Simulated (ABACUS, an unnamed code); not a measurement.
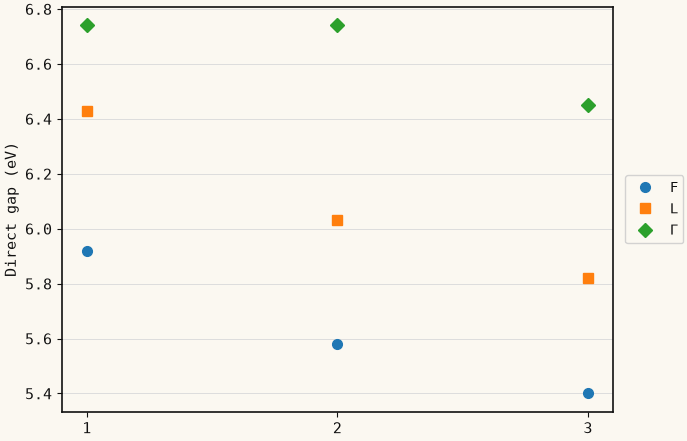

Direct gap at each named k point, by several methods on one cell of BN, space group R3m (No. 160), 2 atoms in the primitive cell, volume scaled by a factor 1.02; a = 2.519 Å, c = 10.186 Å (hexagonal axes). All runs are without spin-orbit coupling and carry no moments. In reduced coordinates of the cell that was run, F is (0.5, 0.5, 0) and L is (0.5, 0, 0). The smallest gap is indirect or lies off these points.

### Which column is which method? They are SCAN, TPSS and PBE.

1 is SCAN; 2 is TPSS; 3 is PBE.

```csv
method,program,F (eV),L (eV),Γ (eV)
PBE,unnamed-code LAPW,5.40,5.82,6.45
TPSS,ABACUS,5.58,6.03,6.74
SCAN,ABACUS,5.92,6.43,6.74
```

Settings. PBE: all-electron LAPW, 12×12×12 k mesh, Fermi-Dirac smearing of 0.05 eV (unnamed code). TPSS: SG15 ONCV 1.2 PBE, 8×8×8 k mesh, 1320 eV cutoff, Fermi-Dirac smearing of 0.05 eV (ABACUS). SCAN: SG15 ONCV 1.2 PBE, 8×8×8 k mesh, 1320 eV cutoff, Fermi-Dirac smearing of 0.05 eV (ABACUS).

These are three of the 9 methods that were run on this cell. The runs come from different programs and meshes, which adds differences of its own. LDA, GGA and most meta-GGA functionals understate gaps. The usual form of BN is layered hexagonal. TPSS and SCAN: the potentials were made for another functional. Over all k points computed the smallest gap is 4.26 eV in PBE, 4.44 eV in TPSS and 4.76 eV in SCAN, from the valence top at a point off the named ones to the conduction bottom at F.

Wall times with 2 atoms in the input: PBE single point in the unnamed code, 67 s on one thread of AMD EPYC 7R43 (Zen 3). The hosts were shared, and the unnamed code was a development build.
